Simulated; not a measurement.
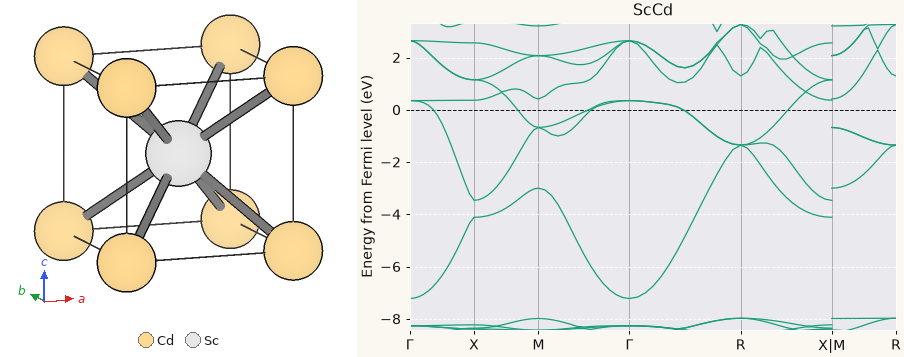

Describe the figure.

Band structure of CsCl-type ScCd, space group Pm-3m (No. 221), 2 atoms in the cell (cubic a = 3.526 Å), beside the structure. Computed with an electronic-structure code: PBEsol, built-in PAW, no spin polarisation, no spin-orbit coupling, 4×4×4 k mesh, 420 eV cutoff, Fermi-Dirac smearing of 0.05 eV. Energies are counted from the Fermi level.

A metal: 2 bands cross the Fermi level along this path. Bands cross the Fermi level on Γ–X, X–M, M–Γ, Γ–R and R–X, and not on M–R. At Γ the nearest levels lie 7.22 eV below and 0.35 eV above the Fermi level.

The k mesh is coarse (spacing up to 0.45 Å⁻¹), so the values aren't converged. The PAW data sets were made with another functional. The cell comes from a database of computed structures, and whether it is the stable form of this composition wasn't checked.

Timing: the PBEsol band structure behind this (2 atoms in its input) took 1.3 s (wall time) on 2 threads of Arm Neoverse V1, with a peak memory of 0.31 GiB. The host was shared, and the program was a development build.
